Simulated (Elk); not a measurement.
Optical-spectrum calculation of CrAgS₂ (part 1 of 2)

CrAgS₂ (R3m, 4 atoms in the cell), computed with DFT, LDA (Perdew-Wang), all-electron APW+lo, Dirac cores, scalar-relativistic bands with second-variational spin-orbit coupling (Elk 11.2.3 (patched build)).

The structure derives from an entry of the Crystallography Open Database. It belongs to a series of runs on one base structure; here: spin-orbit coupling with moments along z; Kerr spectrum broadened by 0.2 eV, Elk.

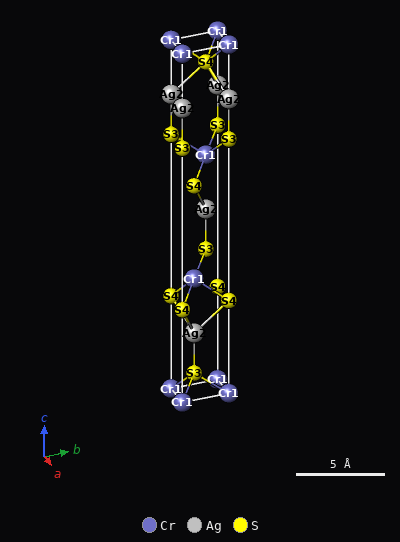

**Figure 1.** The structure (ball-and-stick view of the cell 3 times as large as that of the calculation, set on its symmetry axes, seen slightly off an axis; atoms are numbered from 1 in the order of the input). An atom can appear more than once, as a periodic image. Near neighbours in the periodic cell (some may lie outside the picture): Cr has 6 S at 2.39 to 2.45 Å; Ag has 4 S at 2.36 to 2.71 Å; S has 1 Ag at 2.36 Å and 3 Cr at 2.39 Å; S has 3 Ag at 2.71 Å and 3 Cr at 2.45 Å.

### Results in brief

- outcome: converged
- space group (tolerance 0.01 Å): R3m (160)
- total energy: −7157.389350 hartree
- Fermi energy: 0.246278 hartree
- hardware: 2 threads of Arm Neoverse V1, 24 GiB of memory available, shared host
- wall time: 76 min (CPU time 2.6 h)
- peak memory: 3 GiB

### Notes

The electronic state found may not be the lowest one. The program warns: spin-orbit splittings by the second variation are low, by 9 per cent in xenon's p shell and 22 in radon's: local-orbitals by j (lorbdm 7 and 8, zora) mend levels alone; core states of species 3 leak from the muffin-tin.

### The input (elk.in)
```
tasks
  0
  15

xctype
  3

rgkmax
  7.5

gmaxvr
  14.0

lmaxapw
  9

lmaxo
  7

lmaxi
  2

nrmtscf
  1.5

nempty
  14

epspot
  1e-06

epsengy
  1e-05

maxscl
  160

lradstp
  4

swidth
  0.0029399

reducebf
  0.5

spinpol
  .true.

cmagz
  .true.

spinorb
  .true.

sppath
  './'

avec
  3.30456407413 1.90789095769 12.90116025282
  -3.30456407413 1.90789095769 12.90116025282
  0.00000000000 -3.81578191558 12.90116025282

atoms
  3
  'Cr.in'
  1
  0.000000000000 0.000000000000 0.000000000000   0.00000 0.00000 -0.50000
  'Ag.in'
  1
  0.156000000000 0.156000000000 0.156000000000   0.00000 0.00000 0.00000
  'S.in'
  2
  0.271300000000 0.271300000000 0.271300000000   0.00000 0.00000 0.00000
  0.734100000000 0.734100000000 0.734100000000   0.00000 0.00000 0.00000

ngridk
  10 10 10

wplot
  90 100 1
  0 0.33
```

### Species file Cr.in
```
 'Cr'                                       : spsymb
 'chromium'                                 : spname
  -24.0000                                  : spzn
   94783.09202                              : spmass
  0.408248E-06    2.0500    49.5382    500    : rminsp, rmt, rmaxsp, nrmt
  10                                        : nstsp
   1   0   1   2.00000  T                   : nsp, lsp, ksp, occsp, spcore
   2   0   1   2.00000  T
   2   1   1   2.00000  T
   2   1   2   4.00000  T
   3   0   1   2.00000  F
   3   1   1   2.00000  F
   3   1   2   4.00000  F
   3   2   2   3.00000  F
   3   2   3   2.00000  F
   4   0   1   1.00000  F
   1                                        : apword
    0.1500   0  F                           : apwe0, apwdm, apwve
   0                                        : nlx
   6                                        : nlorb
   0   2                                    : lorbl, lorbord
    0.1500   0  F                           : lorbe0, lorbdm, lorbve
    0.1500   1  F
   1   2                                    : lorbl, lorbord
    0.1500   0  F                           : lorbe0, lorbdm, lorbve
    0.1500   1  F
   2   2                                    : lorbl, lorbord
    0.1500   0  F                           : lorbe0, lorbdm, lorbve
    0.1500   1  F
   0   2                                    : lorbl, lorbord
    0.1500   0  F                           : lorbe0, lorbdm, lorbve
   -2.7020   0  T
   1   2                                    : lorbl, lorbord
    0.1500   0  F                           : lorbe0, lorbdm, lorbve
   -1.6530   0  T
   2   2                                    : lorbl, lorbord
    0.1500   0  F                           : lorbe0, lorbdm, lorbve
   -0.1134   0  T
```

### Species file Ag.in
```
 'Ag'                                       : spsymb
 'silver'                                   : spname
  -47.0000                                  : spzn
   196631.6998                              : spmass
  0.291730E-06    2.2200    45.2731    600    : rminsp, rmt, rmaxsp, nrmt
  15                                        : nstsp
   1   0   1   2.00000  T                   : nsp, lsp, ksp, occsp, spcore
   2   0   1   2.00000  T
   2   1   1   2.00000  T
   2   1   2   4.00000  T
   3   0   1   2.00000  T
   3   1   1   2.00000  T
   3   1   2   4.00000  T
   3   2   2   4.00000  T
   3   2   3   6.00000  T
   4   0   1   2.00000  F
   4   1   1   2.00000  F
   4   1   2   4.00000  F
   4   2   2   4.00000  F
   4   2   3   6.00000  F
   5   0   1   1.00000  F
   1                                        : apword
    0.1500   0  F                           : apwe0, apwdm, apwve
   0                                        : nlx
   6                                        : nlorb
   0   2                                    : lorbl, lorbord
    0.1500   0  F                           : lorbe0, lorbdm, lorbve
    0.1500   1  F
   1   2                                    : lorbl, lorbord
    0.1500   0  F                           : lorbe0, lorbdm, lorbve
    0.1500   1  F
   2   2                                    : lorbl, lorbord
    0.1500   0  F                           : lorbe0, lorbdm, lorbve
    0.1500   1  F
   0   2                                    : lorbl, lorbord
    0.1500   0  F                           : lorbe0, lorbdm, lorbve
   -3.4920   0  T
   1   2                                    : lorbl, lorbord
    0.1500   0  F                           : lorbe0, lorbdm, lorbve
   -2.0961   0  T
   2   2                                    : lorbl, lorbord
    0.1500   0  F                           : lorbe0, lorbdm, lorbve
   -0.2735   0  T
```

### Species file S.in
```
 'S'                                        : spsymb
 'sulphur'                                  : spname
  -16.0000                                  : spzn
   58450.91931                              : spmass
  0.500000E-06    1.8800    35.5775    400    : rminsp, rmt, rmaxsp, nrmt
   7                                        : nstsp
   1   0   1   2.00000  T                   : nsp, lsp, ksp, occsp, spcore
   2   0   1   2.00000  T
   2   1   1   2.00000  T
   2   1   2   4.00000  T
   3   0   1   2.00000  F
   3   1   1   2.00000  F
   3   1   2   2.00000  F
   1                                        : apword
    0.1500   0  F                           : apwe0, apwdm, apwve
   0                                        : nlx
  4    : nlorb
   0   2                                    : lorbl, lorbord
    0.1500   0  F                           : lorbe0, lorbdm, lorbve
    0.1500   1  F
   1   2                                    : lorbl, lorbord
    0.1500   0  F                           : lorbe0, lorbdm, lorbve
    0.1500   1  F
   0   2                                    : lorbl, lorbord
    0.1500   0  F                           : lorbe0, lorbdm, lorbve
   -0.6346   0  T
   2   2
    0.3000   0  F
    0.3000   1  F
```

Run as:
```bash
OMP_NUM_THREADS=2 elk
```

### Standard output
```
┌─────────────────────────────────┐
│ Elk code version 11.2.3 started │
└─────────────────────────────────┘

┌──────────────────┐
│ Current task : 0 │
└──────────────────┘

Warning(chksvso): spin-orbit splittings by the second variation are low, by 9 per cent in xenon's
 p shell and 22 in radon's: local-orbitals by j (lorbdm 7 and 8, zora) mend levels alone

Warning(gndstate): core states of species 3 leak from the muffin-tin :   0.5977837811E-03

┌───────────────────┐
│ Current task : 15 │
└───────────────────┘

Warning(chksvso): spin-orbit splittings by the second variation are low, by 9 per cent in xenon's
 p shell and 22 in radon's: local-orbitals by j (lorbdm 7 and 8, zora) mend levels alone

Info(writelsj):
 muffin-tin L, S and J expectation values written to LSJ.OUT

┌──────────────────┐
│ Elk code stopped │
└──────────────────┘
--- run 2 ---

┌─────────────────────────────────┐
│ Elk code version 11.2.3 started │
└─────────────────────────────────┘

┌──────────────────┐
│ Current task : 1 │
└──────────────────┘

Warning(chksvso): spin-orbit splittings by the second variation are low, by 9 per cent in xenon's
 p shell and 22 in radon's: local-orbitals by j (lorbdm 7 and 8, zora) mend levels alone

Warning(gndstate): core states of species 3 leak from the muffin-tin :   0.5977832660E-03

┌───────────────────┐
│ Current task : 15 │
└───────────────────┘

Warning(chksvso): spin-orbit splittings by the second variation are low, by 9 per cent in xenon's
 p shell and 22 in radon's: local-orbitals by j (lorbdm 7 and 8, zora) mend levels alone

Info(writelsj):
 muffin-tin L, S and J expectation values written to LSJ.OUT

┌────────────────────┐
│ Current task : 120 │
└────────────────────┘

Warning(chksvso): spin-orbit splittings by the second variation are low, by 9 per cent in xenon's
 p shell and 22 in radon's: local-orbitals by j (lorbdm 7 and 8, zora) mend levels alone

Info(writepmat):
 momentum matrix elements written to file PMAT.OUT

┌──────────────────┐
│ Elk code stopped │
└──────────────────┘
--- run 3 ---

┌─────────────────────────────────┐
│ Elk code version 11.2.3 started │
└─────────────────────────────────┘

┌────────────────────┐
│ Current task : 122 │
└────────────────────┘

Warning(chksvso): spin-orbit splittings by the second variation are low, by 9 per cent in xenon's
 p shell and 22 in radon's: local-orbitals by j (lorbdm 7 and 8, zora) mend levels alone

Info(dielectric):
 dielectric tensor written to EPSILON_ij.OUT
 optical conductivity written to SIGMA_ij.OUT
 plasma frequency written to PLASMA_ij.OUT
 for components
  i = 1, j = 1
  i = 1, j = 2

Info(moke):
 complex Kerr angle in degrees written to KERR.OUT

┌──────────────────┐
│ Elk code stopped │
└──────────────────┘
```

### INFO.OUT (set-up, first and last loops)
```
┌─────────────────────────┐
│ Elk code version 11.2.3 │
└─────────────────────────┘

All units are atomic (Hartree, Bohr, etc.)

┌──────────────────────────────────────────┐
│ Ground-state run resuming from STATE.OUT │
└──────────────────────────────────────────┘

Lattice vectors :
   3.304564074       1.907890958       12.90116025
  -3.304564074       1.907890958       12.90116025
   0.000000000      -3.815781916       12.90116025

Reciprocal lattice vectors :
  0.9506829292      0.5488770451      0.1623416081
 -0.9506829292      0.5488770451      0.1623416081
 -0.1691392029E-16  -1.097754090      0.1623416081

Unit cell volume      :    488.0313793
Brillouin zone volume :   0.5082669352

Muffin-tin inner radius fraction :   0.1000000000E-01

Nuclei treated as point charges

Species : 1 (Cr)
 parameters loaded from : Cr.in
 name : chromium
 nuclear charge    :   -24.00000000
 electronic charge :    24.00000000
 atomic mass :    94783.09202
 muffin-tin radius :    2.050000000
 number of radial points in muffin-tin :    749
 inner part over the whole radius :   0.9492402838E-02
 number on inner part of muffin-tin    :    529
 approximate nuclear radius :   0.6987106690E-04
 number of mesh points to nuclear radius :    263
 atomic positions (lattice), magnetic fields (Cartesian) :
  1 :   0.00000000  0.00000000  0.00000000    0.00000000  0.00000000  0.00000000

Species : 2 (Ag)
 parameters loaded from : Ag.in
 name : silver
 nuclear charge    :   -47.00000000
 electronic charge :    47.00000000
 atomic mass :    196631.6998
 muffin-tin radius :    2.220000000
 number of radial points in muffin-tin :    897
 inner part over the whole radius :   0.9629017136E-02
 number on inner part of muffin-tin    :    641
 approximate nuclear radius :   0.8648227117E-04
 number of mesh points to nuclear radius :    337
 atomic positions (lattice), magnetic fields (Cartesian) :
  1 :   0.15600000  0.15600000  0.15600000    0.00000000  0.00000000  0.00000000

Species : 3 (S)
 parameters loaded from : S.in
 name : sulphur
 nuclear charge    :   -16.00000000
 electronic charge :    16.00000000
 atomic mass :    58450.91931
 muffin-tin radius :    1.880000000
 number of radial points in muffin-tin :    597
 inner part over the whole radius :   0.9141618419E-02
 number on inner part of muffin-tin    :    417
 approximate nuclear radius :   0.6195814986E-04
 number of mesh points to nuclear radius :    201
 atomic positions (lattice), magnetic fields (Cartesian) :
  1 :   0.27130000  0.27130000  0.27130000    0.00000000  0.00000000  0.00000000
  2 :   0.73410000  0.73410000  0.73410000    0.00000000  0.00000000  0.00000000

Total number of atoms per unit cell :    4
Total muffin-tin volume :    137.5829799
 ratio of muffin-tin to unit cell volume :   0.2819142082

Spin treatment :
 spin-polarised
 spin-orbit coupling
 global magnetic field (Cartesian) :    0.000000000       0.000000000       0.000000000
 collinear magnetisation in z-direction

Number of Bravais lattice symmetries :   12
Number of crystal symmetries         :    3
Crystal has no inversion symmetry
Complex Hermitian eigensolver will be used

k-point grid :     15    15    15
k-point offset :    0.000000000       0.000000000       0.000000000
k-point set is reduced with full crystal symmetry group
Total number of k-points :     1135

Muffin-tin radius times maximum |G+k| :    7.500000000
 using average radius
Maximum |G+k| for APW functions       :    3.735990037
Maximum (1/2)|G+k|²                   :    6.978810780
Maximum |G| for potential and density :    14.00000000
Constant for pseudocharge density :    8
 order of it for each species :   15  15  15
 order of it for pair densities of each species (exact exchange by exxq0 0: 16) :   12  14  10
Radial integration step length :    4

G-vector grid sizes :     60    60    60
Number of G-vectors :    22593

Maximum angular momentum used for
 APW functions            :    9
 outer part of muffin-tin :    7
 inner part of muffin-tin :    2

Total nuclear charge    :   -103.0000000
Total core charge       :    58.00000000
Total valence charge    :    45.00000000
Total excess charge     :    0.000000000
Total electronic charge :    103.0000000

Effective Wigner radius, rₛ :    1.041935026

Number of empty states         :     56
Total number of valence states :    158
Total number of core states    :     58

Third-order local-orbitals added for an l without core states : T
Total number of local-orbitals :     71

Exchange-correlation functional :      3     0     0
 Perdew-Wang/Ceperley-Alder, Phys. Rev. B 45, 13244 (1992)
 gradient requirement :    0
 local density approximation (LDA)

Smearing type :    3
 Fermi-Dirac
Smearing width :   0.2939900000E-02
Effective electronic temperature (K) :    928.3469954

Mixing type :    3
 Broyden mixing, J. Phys. A: Math. Gen. 17, L317 (1984)

Potential read in from STATE.OUT

┌──────────────────────────────┐
│ Self-consistent loop started │
└──────────────────────────────┘

┌─────────────────┐
│ Loop number : 1 │
└─────────────────┘
```
